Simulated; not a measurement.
WSe₂

The calculation's input:

```
crystal:
  lattice:
    - [3.3144241466, 0.0, 0.0]
    - [-1.6572120733, 2.8703755099, 0.0]
    - [0.0, 0.0, 29.8000909728]
  atoms:
    - { symbol: W, position: [0.6666666667, 0.3333333333, 0.0083892361] }
    - { symbol: W, position: [0.3333333333, 0.6666666667, 0.7657448695] }
    - { symbol: W, position: [0.3333333333, 0.6666666667, 0.2258658107] }
    - { symbol: Se, position: [0.3333333333, 0.6666666667, 0.0641224815] }
    - { symbol: Se, position: [0.6666666667, 0.3333333333, 0.821587527] }
    - { symbol: Se, position: [0.6666666667, 0.3333333333, 0.2815805548] }
    - { symbol: Se, position: [0.3333333333, 0.6666666667, 0.9525754297] }
    - { symbol: Se, position: [0.6666666667, 0.3333333333, 0.709983048] }
    - { symbol: Se, position: [0.6666666667, 0.3333333333, 0.1701511536] }
basis:
  ecutwfc: 500
kpoints:
  mp_grid: { grid: [12, 12, 1] }
hamiltonian:
  xc: r2scan
scf:
  occupations: { method: gaussian, width: 0.05 }
output:
  forces: true
  stress: true
  eigenvalues: true
  write_density: true
  write_potential: true
  elf: true
  volumetric_format: npy
```

Launched as:

```sh
dft run input.yaml --threads 2 --pin off --max-ram 5120MiB --backend cpu --events-out ev --progress --plain --runs-dir out
```

Below, planes, directions and counts refer to the conventional cell (a = 3.31 Å, b = 3.31 Å, c = 29.80 Å, α = 90.00°, β = 90.00°, γ = 120.00°).

Space group P3m1; a cell that goes back to a database of computed crystals (as listed there, or changed since), not necessarily the ambient phase.

The calculation used an electronic-structure code, DFT r2SCAN, scalar-relativistic, plane waves, PAW.

### What can the converged valence pseudo-density and electron localisation function tell about the bonding?

W–Se (2.53 Å): ρ at the midpoint is about 0.56 e/Å³; the ELF is about 0.55 at the midpoint.

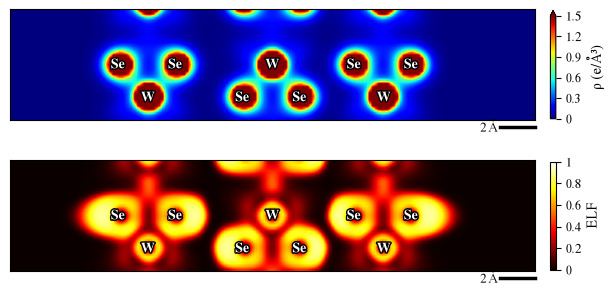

Computed valence pseudo-density and electron localisation function on the (110) plane of the conventional cell, in this order. 

In a PAW calculation such maps are meaningful between the atoms, not at the nuclei.

Run time: the r2SCAN single point behind this (9 atoms in its input) took 48 s on 2 threads of virtual AMD Turin (Zen 5), with a peak memory of 1.3 GiB. The host was shared, so the time is rough. The program was a development build.
